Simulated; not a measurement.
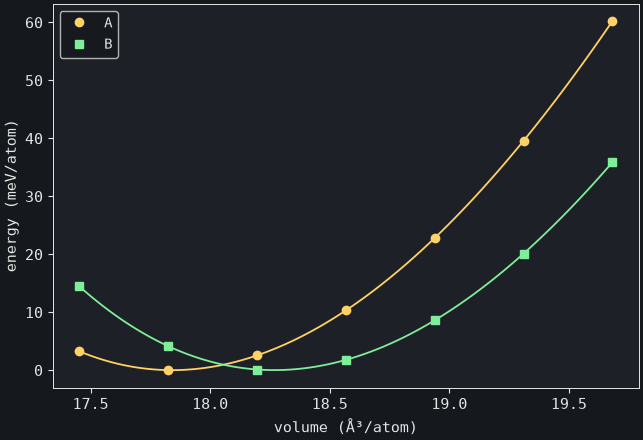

The figure compares two calculations of the energy against volume, each curve from its own zero. The first is for YN, space group F-43m (No. 216).

The cell holds 2 atoms.

Computed with an electronic-structure code: plane-wave DFT, no spin polarisation; energies at scaled volumes of the given cell, shape and fractions fixed, counted from the fit's minimum, third-order Birch-Murnaghan fit. Level: r2SCAN.

k mesh 9×9×9; occupations Fermi–Dirac; smearing width 0.05 eV; potentials built-in PAW; wave cutoff 500 eV; density cutoff 2000 eV.

In the second, the level changes from r2SCAN to PBEsol. The second calculation uses wave cutoff 420.0 eV.

**Which of A and B is the second calculation, and what did the change do?**

A. The equilibrium volume falls from 18.27 to 17.84 Å³/atom (−2.4 %) and the bulk modulus hardly changes (118 and 119 GPa).

V0 and the bulk modulus come from third-order Birch–Murnaghan fits.

Timing: 16 timed runs behind this (inputs of 2 atoms) took 1 to 16 s of wall time each (median 2.1 s), on 2 threads of Arm Neoverse V1. The hosts were shared with other jobs. The program was a development build.
